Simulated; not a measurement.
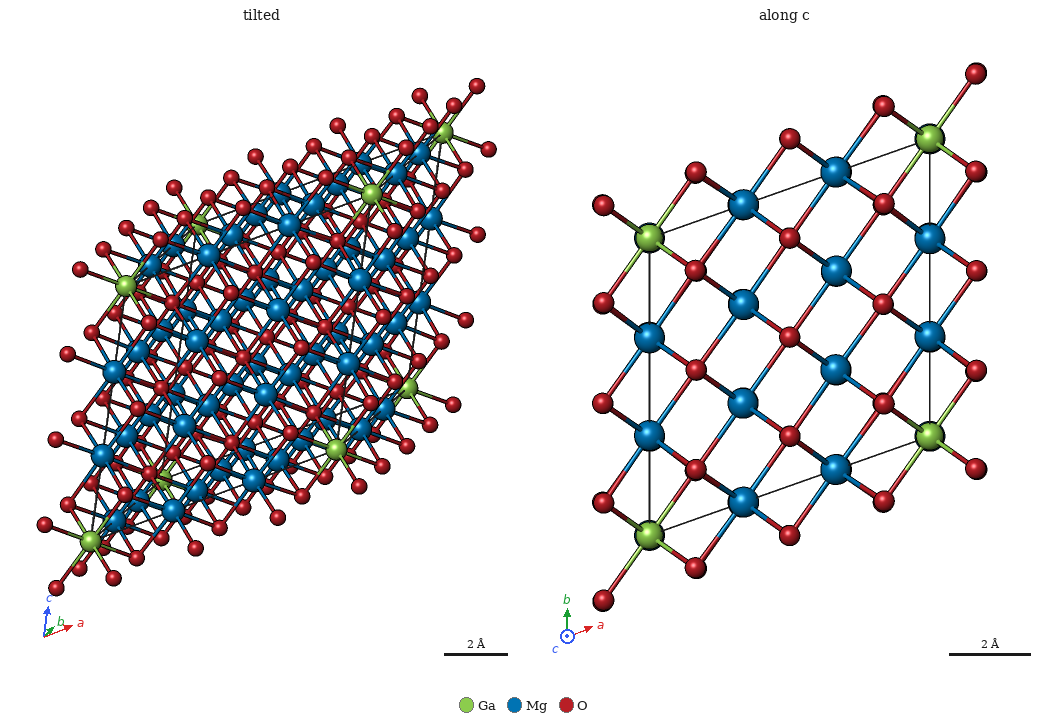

The figure gives a ball-and-stick picture of the atoms, viewed slightly off an axis and along the c axis. Thin lines show the simulation cell, with boundary atoms drawn in all their periodic places. Some atoms of the next cells are drawn as well.

Bonds shown: Ga–O up to 2.44 Å, Mg–O up to 2.54 Å (cut-off distances).

The composition is Mg26GaO27.

Question: Give the coordination environment of Ga.

Answer: Each Ga has six O in an octahedral arrangement at about 2.0 Å.

Question: Describe the environment of the Mg atoms.

Answer: Each Mg has six O in an octahedral arrangement at about 2.0 to 2.1 Å.

Question: What kind of network do the bonds form?

Answer: The bonds build a three-dimensional framework.

Its origin is a structure as deposited in the Crystallography Open Database, repeated into a supercell with a point defect put in. The atoms were relaxed in a fixed cell with DFT, PBE, plane-wave PAW, scalar-relativistic, frozen cores.

At this level of theory the cell isn't at rest (compressed, at 35 GPa), so its distances can differ from those at equilibrium, the more so the softer the solid.

Run time: the run behind this (54 atoms in its input) took 21 s of wall time on 4 threads of AMD EPYC 9R14 (Zen 4), with a peak memory of 2.8 GiB. Launch command: `dft run input.yaml --threads 4 --pin off --max-ram 8192MiB --backend cpu --events-out ev --progress --plain --runs-dir out`. The host was shared with other jobs. The program was a development build.
